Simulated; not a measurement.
MoS$_{2}$

Input

```
crystal:
  lattice:
    - [3.21276, 0.01929, -0.01356]
    - [-1.58968, 2.73906, 0.03351]
    - [-0.02652, 0.06038, 6.13035]
  atoms:
    - { symbol: Mo, position: [0.06476, 0.06227, 0.52269] }
    - { symbol: S, position: [0.30513, 0.64924, 0.26852] }
    - { symbol: S, position: [0.5971, 0.29721, 0.76959] }
basis:
  ecutwfc: 503.410645550778
kpoints:
  mp_grid:
    grid: [5, 5, 3]
hamiltonian:
  xc: r2scan
scf:
  occupations:
    method: fermi_dirac
output:
  write_density: true
  write_potential: true
  volumetric_format: [xsf, npy]
  eigenvalues: true
```

Command:

```sh
python scf_mos2.py
```

Below, planes, directions and counts refer to the conventional cell (a = 3.17 Å, b = 3.20 Å, c = 6.13 Å, α = 89.28°, β = 88.78°, γ = 60.60°).

Space group P1; a cell that goes back to a database of computed crystals (as listed there, or changed since), not necessarily the ambient phase; computed without spin polarisation.

Computed with DFT r2SCAN, plane waves, PAW.

**Predict the valence pseudo-density between the atoms.**

Mo–S (2.23 Å): ρ at the midpoint is about 0.84 e/Å³.
Mo–S (2.42 Å): ρ is about 0.57 e/Å³ halfway.

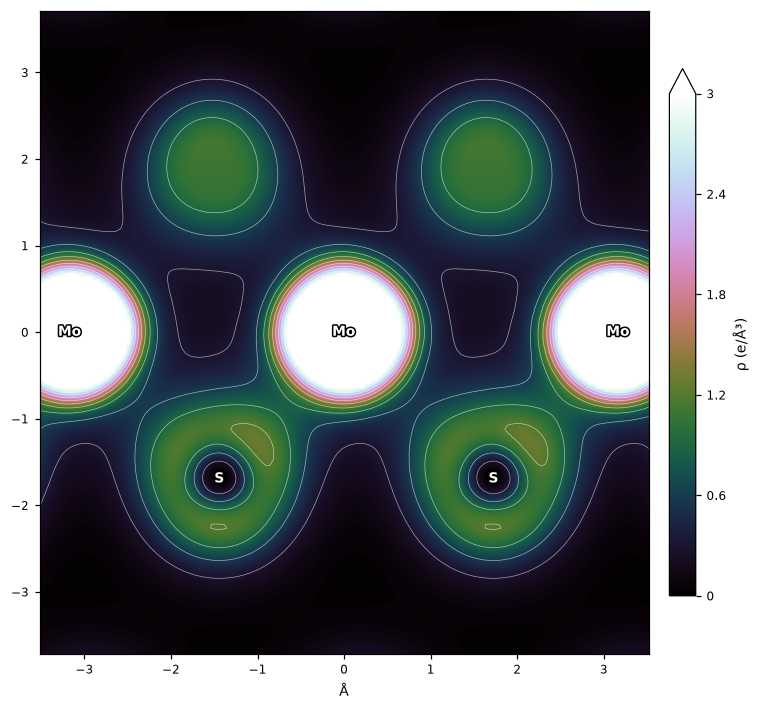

Computed valence pseudo-density on the (011) plane of the conventional cell. Atoms just off the plane (S, 0.6 Å away) can leave unmarked features too.

The density is the valence pseudo-density of a PAW calculation; it isn't the true density close to the nuclei.

Time and hardware: the run behind this (3 atoms in its input) needed 9.5 s on one thread of Arm Neoverse V2. The host was shared with other jobs. The program was a development build.
